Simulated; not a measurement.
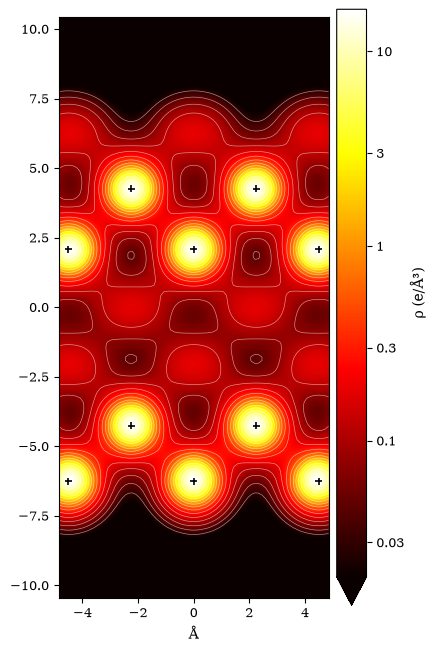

The valence electron density on a plane through atoms (crosses mark nuclei in the plane).

Computed with DFT PBE, scalar-relativistic, plane waves, PAW.

Candidates:
A. Sn (slab), a = 3.21 Å, b = 4.50 Å, c = 27.61 Å, α = 90.00°, β = 90.00°, γ = 110.92°. 
B. SrHg, a = 4.02 Å, b = 4.02 Å, c = 4.02 Å, α = 90.00°, β = 90.00°, γ = 90.00°. Space group Pm-3m.

**Which system is this?**

Candidate A: Sn on the (100) plane of the calculation cell, a cut from vacuum to vacuum, which holds Sn. Sn–Sn (3.00 Å): ρ is about 0.26 e/Å³ halfway. Sn–Sn (3.14 Å): ρ is about 0.21 e/Å³ halfway.

Timing: of two timed runs behind this (inputs of 2 to 7 atoms), the shorter took 19 s of wall time and the longer 6.4 min, on one thread of Arm Neoverse V1. The hosts were shared, and the program was a development build.
